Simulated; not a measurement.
**Geometry relaxation of NaB16P16 (charge +1) (part 1 of 4)**

System: NaB16P16 (defect cell, 33 atoms in the cell, total charge +1).
Method: DFT, PBE, plane waves, PAW, spin-polarised.

The structure derives from a Materials Project entry. Some settings of this run were made unusual or wrong on purpose. Figures and captions count atoms from 1; the log counts them from 0 in places.

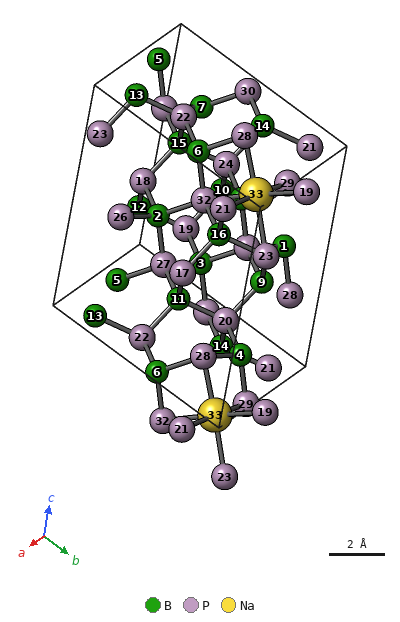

Figure 1. The starting structure (ball-and-stick view of the cell of the calculation, seen slightly off an axis; bonded neighbours outside the cell are drawn too; atoms are numbered from 1 in the order of the input).

**The input**
```yaml
crystal:
  lattice:
    - [-4.7996152734, 2.7710591701, -5.3056159553]
    - [4.7996152734, -2.7710591701, -5.3056159553]
    - [-3.1997435155, -5.5421183402, 5.3056159553]
  atoms:
    - { symbol: B, position: [0.1664771092, 0.8331437758, 0.5] }
    - { symbol: B, position: [0.6664771092, 0.3331437758, 0.5] }
    - { symbol: B, position: [0.2914771092, 0.4581437758, 0.25] }
    - { symbol: B, position: [0.7914771092, 0.9581437758, 0.25] }
    - { symbol: B, position: [0.4164771092, 0.0831437758, 0.0] }
    - { symbol: B, position: [0.9164771092, 0.5831437758, 0.0] }
    - { symbol: B, position: [0.0414771092, 0.2081437758, 0.75] }
    - { symbol: B, position: [0.5414771092, 0.7081437758, 0.75] }
    - { symbol: B, position: [0.5831437758, 0.9164771092, 0.5] }
    - { symbol: B, position: [0.0831437758, 0.4164771092, 0.5] }
    - { symbol: B, position: [0.7081437758, 0.5414771092, 0.25] }
    - { symbol: B, position: [0.2081437758, 0.0414771092, 0.25] }
    - { symbol: B, position: [0.8331437758, 0.1664771092, 0.0] }
    - { symbol: B, position: [0.3331437758, 0.6664771092, 1.0] }
    - { symbol: B, position: [0.4581437758, 0.2914771092, 0.75] }
    - { symbol: B, position: [0.9581437758, 0.7914771092, 0.75] }
    - { symbol: P, position: [0.9793562242, 0.6460228908, 0.5] }
    - { symbol: P, position: [0.4793562242, 0.1460228908, 0.5] }
    - { symbol: P, position: [0.1043562242, 0.2710228908, 0.25] }
    - { symbol: P, position: [0.6043562242, 0.7710228908, 0.25] }
    - { symbol: P, position: [0.2293562242, 0.8960228908, 0.0] }
    - { symbol: P, position: [0.7293562242, 0.3960228908, 0.0] }
    - { symbol: P, position: [0.8543562242, 0.0210228908, 0.75] }
    - { symbol: P, position: [0.3543562242, 0.5210228908, 0.75] }
    - { symbol: P, position: [0.3960228908, 0.7293562242, 0.5] }
    - { symbol: P, position: [0.8960228908, 0.2293562242, 0.5] }
    - { symbol: P, position: [0.5210228908, 0.3543562242, 0.25] }
    - { symbol: P, position: [0.0210228908, 0.8543562242, 0.25] }
    - { symbol: P, position: [0.6460228908, 0.9793562242, 0.0] }
    - { symbol: P, position: [0.1460228908, 0.4793562242, 1.0] }
    - { symbol: P, position: [0.2710228908, 0.1043562242, 0.75] }
    - { symbol: P, position: [0.7710228908, 0.6043562242, 0.75] }
    - { symbol: Na, position: [0.9101664803, 0.9301654693, -0.0054206876] }
total_charge: 1
basis:
  ecutwfc: 420
  xc_grid: 2
kpoints:
  mp_grid: { grid: [2, 2, 2], shift: [0.5, 0.5, 0.5] }
hamiltonian:
  xc: pbe
scf:
  occupations: { method: gaussian, width: 0.02 }
  max_iter: 60
output:
  forces: true
  eigenvalues: true
relax:
  adjacent_minimum: "off"
  f_tol: 0.02
  max_steps: 60
magnetization:
  spin_polarized: true
  initial_magnetization: 15
```

Run on 4 threads of Intel Xeon @ 2.50GHz (Skylake/Cascade Lake), 16 GiB of memory available, shared host.

Launch command:
```bash
dft run input.yaml --threads 4 --pin off --max-ram 8192MiB --backend cpu --events-out ev --progress --plain --runs-dir out
```

**Log**
```
The last accepted step is kept in [file] (removed where the run ends without a failure and the disk answers)
Engine: dft, x86_64-unknown-linux-gnu
Pseudopotentials: kind: paw
Pseudopotential: B, paw, valence charge 3, recommended cutoff 420 eV (normal), B.paw
Pseudopotential: P, paw, valence charge 5, recommended cutoff 420 eV (normal), P.paw
Pseudopotential: Na, paw, valence charge 9, recommended cutoff 420 eV (normal), Na.paw
Functional definition: PBE
  parameter kappa = 0.804
  parameter beta = 0.06672455060314922
  exchange = pbe_x(kappa = kappa, mu = beta*pi^2/3)
  correlation = pbe_c(beta = beta)
Crystal: 33 atoms, lattice volume = 376.346 Å³
Basis set: ecut = 420 eV, 7331 PW (Γ), exchange–correlation on 108×108×120 points (8 copies of the dense FFT grid, shifted against one another)
Bands: 109, of which v1, the nominal top of the filled ones, is band 68 counted from 1 (67 counted from 0)
Symmetry: 1 space group operations
Space group: P1 (ITA 1), of the structure as read, at distance tolerance 7.2e-5 Å
Magnetic group: BNS 1.1 (UNI 1), of the structure as read, at distance tolerance 7.2e-5 Å
k-points: 4 of 8 (time reversal used)
Non-local potential: B, projectors of the file, l = 0: 2, l = 1: 2, l = 2: 1
Non-local potential: P, projectors of the file, l = 0: 2, l = 1: 2, l = 2: 2
Non-local potential: Na, projectors of the file, l = 0: 3, l = 1: 2, l = 2: 1
PAW form: soft (Blöchl's): semilocal exchange-correlation on the pseudo side does not see the compensation charge
PAW one-centre angular grid: B, 110 points (default); XC on 64 Gauss nodes
PAW one-centre angular grid: P, 110 points (default); XC on 64 Gauss nodes
PAW one-centre angular grid: Na, 110 points (default); XC on 64 Gauss nodes
Initial density: superposition of atomic densities (chi_scale 0.1, normalization cell, long waves kept (reshape's long-wave potential 0.06 eV rms))
Starting moments: Σ|m| = 15 μB on 33 of 33 sites
Initial wavefunctions: pseudopotential atomic-orbital guess
Functional: x = pbe(κ = 0.804, μ = 0.2195149727645171), c = pbe(β = 0.06672455060314922)
SCF iter   1: F=—  HF=-16072.469687 eV  |F-HF|=—  |Δ(HF+E_count)|=         —  Δρ=4.34e-2 (↑4.34e-2 ↓4.30e-2)  dr2=5.15e1  dr2_m=4.39e-1  M=15.000 μB ∫|m|=15.000 μB  β_m=1.00  ethr=3.10e-3  ⟨swp⟩=8.0  Hψ=4471  notcnv=0  defer=55
preconditioner: auto → Resta (q_TF=auto, 2.303 Å⁻¹)  ε∞=5.0  [insulator: Δε(μ)=0.037 eV  Ē_g=10.853 eV  σ=0.020 eV  W_gap=0.81  n_scr=70 (ndim 8)  ℏωp=21.7 eV  f_vac=0.000  D(μ)=10.00/eV (n_scr^D=60)  ε∞_Penn≈5.0]
spin=Collinear: Resta preconditioning applied to the charge; magnetization (m = ρ↑ − ρ↓) channel mixes plain (no charge-response kernel on spin).
SCF iter   2: F=—  HF=-16093.281364 eV  |F-HF|=—  |Δ(HF+E_count)|=         —  Δρ=4.42e-2 (↑3.36e-2 ↓4.42e-2)  dr2=1.82e1  dr2_m=1.59e0  M=0.000 μB ∫|m|=0.746 μB  β_m=0.30  ethr=3.10e-3  ⟨swp⟩=3.0  Hψ=1624  notcnv=0  defer=232
Mixer restart at iter 2: flushing history
SCF iter   3: F=—  HF=-16091.102500 eV  |F-HF|=—  |Δ(HF+E_count)|=    2.18e0  Δρ=3.07e-2 (↑2.30e-2 ↓3.07e-2)  dr2=8.41e0  dr2_m=7.76e-1  M=0.000 μB ∫|m|=0.577 μB  β_m=0.30  ethr=3.10e-3  ⟨swp⟩=2.8  Hψ=1193  notcnv=0  defer=232
SCF iter   4: F=—  HF=-16089.133973 eV  |F-HF|=—  |Δ(HF+E_count)|=    1.97e0  Δρ=1.31e-2 (↑1.11e-2 ↓1.31e-2)  dr2=6.15e-1  dr2_m=3.76e-1  M=0.000 μB ∫|m|=0.446 μB  β_m=0.30  ethr=3.10e-3  ⟨swp⟩=2.9  Hψ=1287  notcnv=0  defer=232
SCF iter   5: F=—  HF=-16089.291979 eV  |F-HF|=—  |Δ(HF+E_count)|=   1.58e-1  Δρ=7.54e-3 (↑7.41e-3 ↓7.54e-3)  dr2=2.92e-2  dr2_m=1.85e-1  M=0.000 μB ∫|m|=0.353 μB  β_m=0.30  ethr=4.52e-4  ⟨swp⟩=3.8  Hψ=1628  notcnv=0  defer=242
SCF iter   6: F=—  HF=-16089.433934 eV  |F-HF|=—  |Δ(HF+E_count)|=   1.42e-1  Δρ=5.27e-3 (↑5.27e-3 ↓5.27e-3)  dr2=1.09e-2  dr2_m=9.15e-2  M=0.000 μB ∫|m|=0.279 μB  β_m=0.30  ethr=2.15e-5  ⟨swp⟩=3.4  Hψ=1257  notcnv=0  defer=242
SCF iter   7: F=—  HF=-16089.511511 eV  |F-HF|=—  |Δ(HF+E_count)|=   7.76e-2  Δρ=3.64e-3 (↑3.62e-3 ↓3.64e-3)  dr2=4.57e-4  dr2_m=4.54e-2  M=0.000 μB ∫|m|=0.220 μB  β_m=0.30  ethr=8.03e-6  ⟨swp⟩=2.0  Hψ=1244  notcnv=0  defer=242
SCF iter   8: F=—  HF=-16089.543893 eV  |F-HF|=—  |Δ(HF+E_count)|=   3.24e-2  Δρ=2.57e-3 (↑2.56e-3 ↓2.57e-3)  dr2=1.95e-4  dr2_m=2.27e-2  M=0.000 μB ∫|m|=0.174 μB  β_m=0.30  ethr=3.36e-7  ⟨swp⟩=2.0  Hψ=1234  notcnv=0  defer=242
Mixer restart at iter 8: flushing history
spin-set hold released at iteration 8 (site moments contracting): the magnetisation degrees of freedom join the quasi-Newton model from the next iteration; the mixer history was flushed
SCF iter   9: F=—  HF=-16089.560255 eV  |F-HF|=—  |Δ(HF+E_count)|=   1.64e-2  Δρ=1.82e-3 (↑1.81e-3 ↓1.82e-3)  dr2=9.88e-5  dr2_m=1.14e-2  M=0.000 μB ∫|m|=0.138 μB  β_m=0.65  ethr=1.44e-7  ⟨swp⟩=2.0  Hψ=1204  notcnv=0  defer=242
SCF iter  10: F=—  HF=-16089.577480 eV  |F-HF|=—  |Δ(HF+E_count)|=   1.72e-2  Δρ=1.24e-4 (↑1.24e-4 ↓1.22e-4)  dr2=2.72e-6  dr2_m=5.17e-5  M=0.000 μB ∫|m|=0.030 μB  β_m=0.82  ethr=7.26e-8  ⟨swp⟩=3.0  Hψ=1772  notcnv=0  defer=242
SCF iter  11: F=—  HF=-16089.577593 eV  |F-HF|=—  |Δ(HF+E_count)|=   1.13e-4  Δρ=4.41e-5 (↑4.23e-5 ↓4.41e-5)  dr2=4.71e-7  dr2_m=6.33e-6  M=0.000 μB ∫|m|=0.011 μB  β_m=0.91  ethr=2.00e-9  ⟨swp⟩=14.6  Hψ=6153  notcnv=0
SCF iter  12: F=—  HF=-16089.577609 eV  |F-HF|=—  |Δ(HF+E_count)|=   1.62e-5  Δρ=4.68e-6 (↑4.68e-6 ↓4.54e-6)  dr2=5.38e-8  dr2_m=5.39e-8  M=0.000 μB ∫|m|=0.001 μB  β_m=0.93  ethr=3.47e-10  ⟨swp⟩=6.1  Hψ=3375  notcnv=0
SCF iter  13: F=-16089.577609 eV  HF=-16089.577609 eV  |F-HF|=1.38e-9  |Δ(HF+E_count)|=   1.10e-7  Δρ=1.72e-6 (↑1.65e-6 ↓1.72e-6)  dr2=8.91e-9  dr2_m=6.37e-9  M=0.000 μB ∫|m|=0.000 μB  ethr=3.96e-11  ⟨swp⟩=3.0  Hψ=1456  notcnv=0
WARN: the starting moments were not kept: the SCF closed with an absolute magnetisation of 3.8e-4 μB, where they sum to 15 μB in size (33 sites). That is at most 0.1 of that sum. Measured as dr2_m measures the in/out step, that magnetisation stands 1.8e-9 eV from none, at or under the dr2_threshold of 1.0e-5 eV: it is no larger than a step whose dr2_m would equal this threshold. The system may hold no moment; this SCF shows only that its start led to no more than that. To try another start: raise the starting moments (crystal.atoms[].spin, magnetization.per_species, magnetization.initial_magnetization, or on a non-collinear deck that types none of these the spinor_matrix: blocks that start its atoms; where the total moment is fixed, keep their sum and leave initial_magnetization as it is; typed ones take the place of any that the run laid by itself, positive ones on a crystal's lanthanoids without a Hubbard term where scf.initial_density.shell_occupations: [] is typed) or, if the notice of its spin-set hold's release reads "site moments contracting" or "site moments show no strong build", lengthen the hold (scf.mixing.spin_hold: { on: { confirm: 4 } }). Each may lead to a state that holds a moment. A second SCF, from the converged charge density, with the starting moments and any scf.initial_density.shell_occupations laid on it anew, would have followed, and was not run: the deck does not ask for one (magnetization.retry_lost_moments is false, the default). To let it run, set magnetization.retry_lost_moments: true and run the deck again, where that key's refused combinations let it; where memory then withholds it, that run's warning says so.
SCF 1 converged in 13 iterations: F = -16089.577609 eV  dr2 = 8.91e-9
  greatest PAW one-centre occupation: 1.004 electrons in one spin orbital (limit 2), on the Na atom at site 32 (counted from 0), in its partial waves of l = 1
relax step   1: F+E_penalty+E_count = -16089.57760890 eV  Δ(F+E_penalty+E_count) = +0.000e0 eV  max|allowed force component| = 3.496e0 eV/Å  Δτ_max = 0.0000 Å  (13 SCF iters, dr2 threshold 1.00e-5 eV, accepted)
Initial density: handed on by an earlier stage of this run
Starting moments: Σ|m| = 15 μB on 33 of 33 sites; this step starts from the density that it was given
Initial wavefunctions: those handed on with the density
iter 1 solved again at ethr=1.92e-4 eV; its pass at ethr=3.10e-3 eV (dr2=2.61e-1 eV) is discarded
SCF iter   1: F=—  HF=-16090.780770 eV  |F-HF|=—  |Δ(HF+E_count)|=         —  Δρ=4.88e-3 (↑3.98e-3 ↓4.88e-3)  dr2=2.58e-1  dr2_m=9.33e-3  M=0.000 μB ∫|m|=0.085 μB  β_m=0.30  ethr=1.92e-4  ⟨swp⟩=2.0  Hψ=3202  notcnv=0  defer=242
preconditioner: auto → Resta (q_TF=auto, 2.303 Å⁻¹)  ε∞=4.8  [insulator: Δε(μ)=1.862 eV  Ē_g=11.179 eV  σ=0.020 eV  W_gap=1.00  n_scr=70 (ndim 8)  ℏωp=21.7 eV  f_vac=0.000  D(μ)=0.00/eV (n_scr^D=0)  ε∞_Penn≈4.8]
spin=Collinear: Resta preconditioning applied to the charge; magnetization (m = ρ↑ − ρ↓) channel mixes plain (no charge-response kernel on spin).
SCF iter   2: F=—  HF=-16090.747332 eV  |F-HF|=—  |Δ(HF+E_count)|=   3.34e-2  Δρ=3.39e-3 (↑2.74e-3 ↓3.39e-3)  dr2=1.06e-1  dr2_m=4.78e-3  M=0.000 μB ∫|m|=0.066 μB  β_m=0.58  ethr=1.90e-4  ⟨swp⟩=1.2  Hψ=632  notcnv=0  defer=242
SCF iter   3: F=—  HF=-16090.726414 eV  |F-HF|=—  |Δ(HF+E_count)|=   2.09e-2  Δρ=5.52e-4 (↑4.77e-4 ↓5.52e-4)  dr2=2.28e-3  dr2_m=1.25e-4  M=0.000 μB ∫|m|=0.018 μB  β_m=0.69  ethr=7.78e-5  ⟨swp⟩=2.9  Hψ=1162  notcnv=0  defer=242
SCF iter   4: F=—  HF=-16090.726345 eV  |F-HF|=—  |Δ(HF+E_count)|=   6.88e-5  Δρ=9.02e-5 (↑8.98e-5 ↓9.02e-5)  dr2=1.16e-4  dr2_m=2.68e-6  M=0.000 μB ∫|m|=0.004 μB  β_m=0.82  ethr=1.68e-6  ⟨swp⟩=2.1  Hψ=1370  notcnv=0  defer=242
SCF iter   5: F=-16090.726368 eV  HF=-16090.726367 eV  |F-HF|=8.40e-7  |Δ(HF+E_count)|=   2.23e-5  Δρ=1.85e-5 (↑1.67e-5 ↓1.85e-5)  dr2=4.18e-6  dr2_m=9.94e-8  M=0.000 μB ∫|m|=0.001 μB  ethr=7.35e-8  ⟨swp⟩=12.6  Hψ=5257  notcnv=0
the starting moments were not kept: the SCF closed with an absolute magnetisation of 6.8e-4 μB, where they sum to 15 μB in size (33 sites). That is at most 0.1 of that sum. Measured as dr2_m measures the in/out step, that magnetisation stands 7.9e-9 eV from none, at or under the dr2_threshold of 1.0e-4 eV: it is no larger than a step whose dr2_m would equal this threshold.
SCF 2 converged in 5 iterations: F = -16090.726368 eV  dr2 = 4.18e-6
  greatest PAW one-centre occupation: 1.002 electrons in one spin orbital (limit 2), on the Na atom at site 32 (counted from 0), in its partial waves of l = 1
relax step   2: F+E_penalty+E_count = -16090.72636830 eV  Δ(F+E_penalty+E_count) = -1.149e0 eV  max|allowed force component| = 1.738e0 eV/Å  Δτ_max = 0.1217 Å  (5 SCF iters, dr2 threshold 1.00e-4 eV, accepted)
SCF iter   1: F=—  HF=-16091.070299 eV  |F-HF|=—  |Δ(HF+E_count)|=         —  Δρ=3.70e-3 (↑2.67e-3 ↓3.70e-3)  dr2=1.89e-1  dr2_m=6.15e-3  M=0.000 μB ∫|m|=0.061 μB  β_m=0.30  ethr=5.79e-4  ⟨swp⟩=4.4  Hψ=1839  notcnv=0  defer=236
preconditioner: auto → Resta (q_TF=auto, 2.303 Å⁻¹)  ε∞=4.7  [insulator: Δε(μ)=1.799 eV  Ē_g=11.185 eV  σ=0.020 eV  W_gap=1.00  n_scr=70 (ndim 8)  ℏωp=21.7 eV  f_vac=0.000  D(μ)=0.00/eV (n_scr^D=0)  ε∞_Penn≈4.7]
spin=Collinear: Resta preconditioning applied to the charge; magnetization (m = ρ↑ − ρ↓) channel mixes plain (no charge-response kernel on spin).
SCF iter   2: F=—  HF=-16091.042906 eV  |F-HF|=—  |Δ(HF+E_count)|=   2.74e-2  Δρ=2.49e-3 (↑1.73e-3 ↓2.49e-3)  dr2=6.79e-2  dr2_m=3.13e-3  M=0.000 μB ∫|m|=0.047 μB  β_m=0.54  ethr=1.39e-4  ⟨swp⟩=2.0  Hψ=1054  notcnv=0  defer=236
SCF iter   3: F=—  HF=-16091.028931 eV  |F-HF|=—  |Δ(HF+E_count)|=   1.40e-2  Δρ=4.49e-4 (↑3.09e-4 ↓4.49e-4)  dr2=1.28e-3  dr2_m=1.39e-4  M=0.000 μB ∫|m|=0.015 μB  β_m=0.71  ethr=4.99e-5  ⟨swp⟩=3.0  Hψ=1195  notcnv=0  defer=236
iter 4 did not close the SCF: its close was put off for a magnetic moment that had not settled (scf_convergence_deferred on its scf_iter line)
SCF iter   4: F=-16091.028895 eV  HF=-16091.028901 eV  |F-HF|=5.39e-6  |Δ(HF+E_count)|=   2.99e-5  Δρ=5.75e-5 (↑5.42e-5 ↓5.75e-5)  dr2=4.45e-5  dr2_m=1.41e-6  M=0.000 μB ∫|m|=0.003 μB  β_m=0.77  ethr=7.35e-8  ⟨swp⟩=12.5  Hψ=6003  notcnv=0
SCF iter   5: F=-16091.028908 eV  HF=-16091.028907 eV  |F-HF|=9.70e-7  |Δ(HF+E_count)|=   6.30e-6  Δρ=1.64e-5 (↑1.44e-5 ↓1.64e-5)  dr2=3.23e-6  dr2_m=1.30e-7  M=0.000 μB ∫|m|=0.001 μB  ethr=3.28e-8  ⟨swp⟩=3.5  Hψ=2970  notcnv=0
the starting moments were not kept: the SCF closed with an absolute magnetisation of 8.9e-4 μB, where they sum to 15 μB in size (33 sites). That is at most 0.1 of that sum. Measured as dr2_m measures the in/out step, that magnetisation stands 1.2e-8 eV from none, at or under the dr2_threshold of 1.0e-4 eV: it is no larger than a step whose dr2_m would equal this threshold.
SCF 3 converged in 5 iterations: F = -16091.028908 eV  dr2 = 3.23e-6
  greatest PAW one-centre occupation: 1.001 electrons in one spin orbital (limit 2), on the Na atom at site 32 (counted from 0), in its partial waves of l = 1
relax step   3: F+E_penalty+E_count = -16091.02890795 eV  Δ(F+E_penalty+E_count) = -3.025e-1 eV  max|allowed force component| = 5.631e-1 eV/Å  Δτ_max = 0.0668 Å  (5 SCF iters, dr2 threshold 1.00e-4 eV, accepted)
```
